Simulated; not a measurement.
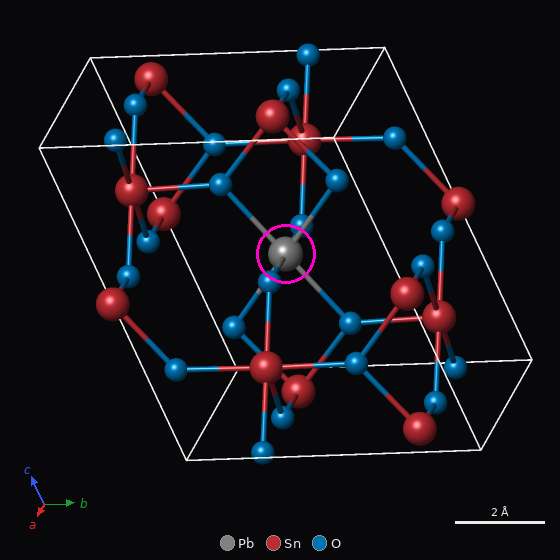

An orthographic ball-and-stick view of the structure, from a general direction. The edges of the supercell are marked. The host is SnO2, in a cell of 24 sites, and the cell is neutral. A ring marks the defect's site.

> Which defect is modelled here, and what are its neighbours?

Lead on a tin site (a substitutional impurity). It is bonded to six O in a distorted octahedral arrangement at about 2.1 Å.

The atoms were relaxed in the host's cell with DFT PBEsol, scalar-relativistic, plane waves, PAW.

Cost: the PBEsol relaxation behind this (24 atoms in its input) took 16 s of wall time on 8 threads of Arm Neoverse V2, with a peak memory of 1.6 GiB. The machine was shared, and the program was a development build.
